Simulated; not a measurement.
Take the following structure.

```xyz
15
Lattice="5.6016 0.0000 0.0000 -2.8008 4.8512 0.0000 0.0000 0.0000 6.8901" Properties=species:S:1:pos:R:3 pbc="T T T"
Ba    0.0000    0.0000    0.0000
Ti    0.0000    3.2341    1.0746
O     0.0000    4.8230    0.0978
O    -1.3760    2.4396    0.0978
O     1.3760    2.4396    0.0978
Ba    2.8008    1.6171    2.2967
Ti    0.0000    0.0000    3.3713
O     0.0000    1.5889    2.3945
O     1.4248    4.0567    2.3945
O    -1.4248    4.0567    2.3945
Ba    0.0000    3.2341    4.5934
Ti    2.8008    1.6171    5.6680
O     2.8008    3.2060    4.6912
O     1.4248    0.8226    4.6912
O     4.1769    0.8226    4.6912
```

### Characterise the structure given above.

The solid is BaTiO$_{3}$. Space group: R3m (No. 160). Lattice: rhombohedral (trigonal R). Counting shared atoms by their share gives 3 Ba, 3 Ti, 9 O, or 15 atoms. Ba bonds to twelve O in a cuboctahedral arrangement at 2.75 to 2.87 Å. Each Ti is bonded to six O in a distorted octahedral arrangement at 1.87 to 2.11 Å. Around each O lie four Ba and two Ti in a distorted octahedral arrangement (2.75 to 2.87 Å to Ba, 1.87 to 2.11 Å to Ti). The bonds build a three-dimensional framework.

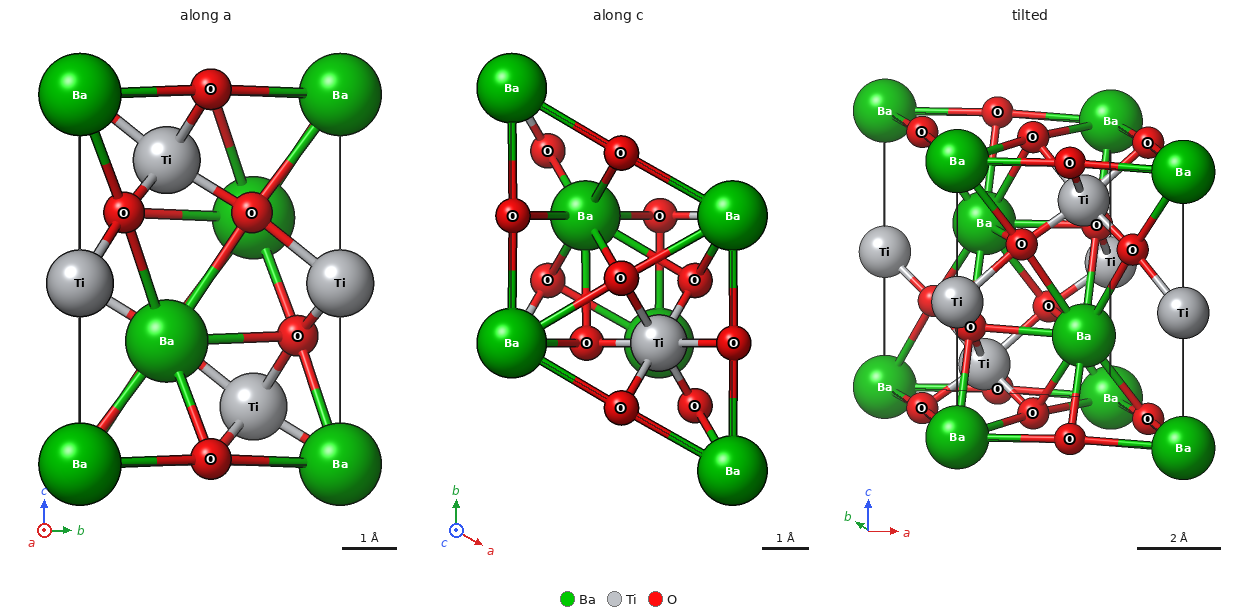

The figure gives a ball-and-stick picture of the atoms, viewed along the a axis, along the c axis and slightly off an axis. The edges of the conventional unit cell are marked.

Where the cell comes from: a structure as deposited in the Crystallography Open Database, scaled to 97.2 % of the listed volume. No relaxation was applied. It went into a calculation with the program.

At this level of theory the cell isn't at rest (compressed, at 12 GPa), so its distances can differ from those at equilibrium, the more so the softer the solid.

Cost: the run behind this (10 atoms in its input) needed 40 s on 2 threads of AMD EPYC 9R45 (Zen 5). Launch command: `dft run input.yaml --threads 2 --pin off --max-ram 5120MiB --backend cpu --events-out ev --progress --plain --runs-dir out`. The host was shared, so the time is rough. The program was a development build.
